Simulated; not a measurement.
The coordinates of a crystal:

```
Ti O
1.0
     3.77794    0.00000    0.00000
     0.00000    3.77794    0.00000
    -0.75559    0.00000    9.58280
Ti O
4 8
Cartesian
  -0.3778 2.8335 8.3849
  1.5112 0.9445 3.5935
  1.5112 2.8335 5.9892
  3.4001 0.9445 1.1978
  1.5112 0.9445 5.5801
  3.4001 2.8335 0.7887
  1.5112 2.8335 7.9758
  3.4001 0.9445 3.1844
  1.5112 2.8335 4.0027
  -0.3778 0.9445 8.7941
  -0.3778 2.8335 6.3984
  1.5112 0.9445 1.6070
```

Q: Give a crystallographic description of this input.

A: The structure is one of TiO2. It belongs to space group P2_1/m (No. 11) and has a primitive monoclinic lattice. Atoms per cell: 12 (4 Ti, 8 O). Each Ti is bonded to six O at 1.93 to 2.13 Å. Every O atom has three Ti at 1.93 to 2.13 Å as neighbours. Some metal-metal contacts may not be counted. The bonds build a three-dimensional framework.

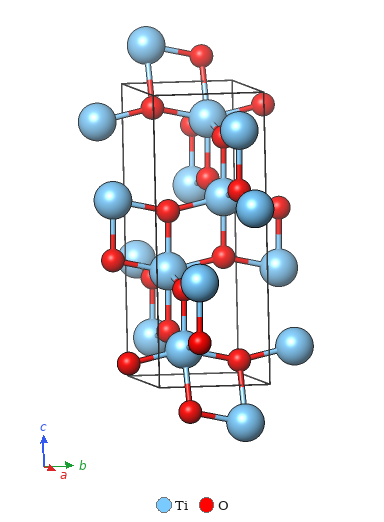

This ball-and-stick model is shown slightly off an axis. The wireframe shows the conventional unit cell. Bonded neighbours in the next cells are drawn too. Colours: titanium blue, oxygen red.

The initial geometry was a structure as deposited in the Crystallography Open Database. The cell was then strained or its atoms displaced on purpose. A calculation with the program used it as input.

The r2SCAN single point behind this (12 atoms in its input) needed 11 s (wall time) on 2 threads of Intel Xeon 6975P-C (Granite Rapids), with a peak memory of 0.88 GiB. The command was `dft run input.yaml --threads 2 --pin off --max-ram 5120MiB --backend cpu --events-out ev --progress --plain --runs-dir out`. The host was shared, and the program was a development build.
